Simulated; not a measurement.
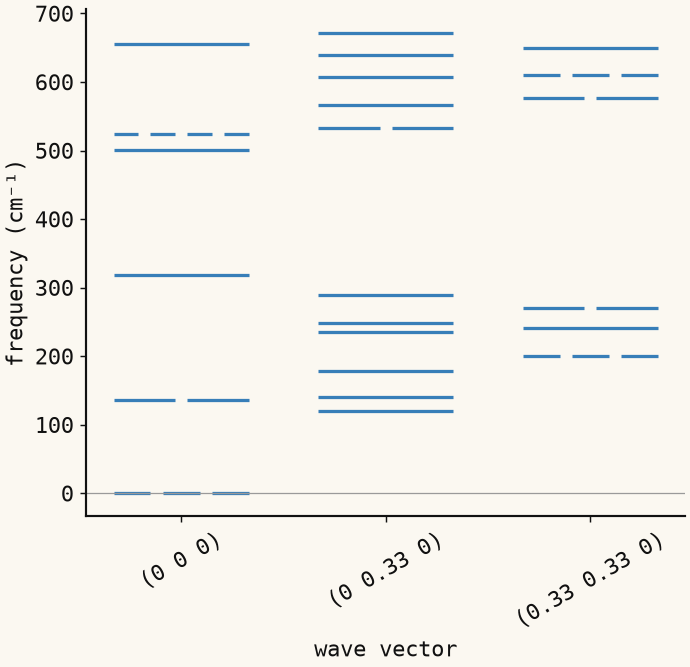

The plot gives the computed phonon frequencies at several wave vectors (in fractions of the reciprocal vectors of the given cell) for GaN, space group P6_3mc (No. 186). Imaginary frequencies are drawn as negative.

The given structure:
```
CELL_PARAMETERS angstrom
3.21843 0.00000 0.00000
-1.60921 2.78724 0.00000
0.00000 0.00000 5.24308
ATOMIC_POSITIONS crystal
Ga 0.33333 0.66667 0.99912
Ga 0.66667 0.33333 0.49912
N 0.33333 0.66667 0.37588
N 0.66667 0.33333 0.87588
```

Computed with an electronic-structure code: harmonic phonon frequencies at the irreducible points of a q mesh with atoms at rest in the given cell, q in fractions of the reciprocal cell vectors, no long-range term at q = 0, imaginary frequencies are negative, the first points where there are many; plane waves with PAW datasets. Level: PBE, no spin polarisation.

- wave cutoff: 420 eV
- k mesh: 12×12×6
- occupations: fixed
- pressure: 0 GPa
- phonon method: linear response
- q mesh: 3×3×1

Question: What do the frequencies say about stability?

Answer: No frequency is imaginary, so the structure is stable to these displacements at the wave vectors computed.

Question: Where does the highest mode lie?

Answer: The highest mode among the wave vectors computed lies at 672.2 cm⁻¹, at (0 0.33 0) (at the zone centre itself the field of polar modes is left out).

Note: response not fully shown to be converged on the k mesh.

The PBE phonon run behind this took 17 min on one thread of Intel Xeon Platinum 8259CL (Skylake/Cascade Lake), with a peak memory of 1.5 GiB. Command: `dft run input.yaml --threads 1 --pin off --max-ram 2560MiB --backend cpu --events-out ev --progress --plain --runs-dir out`. The host was shared, so the time is rough. The program was a development build.
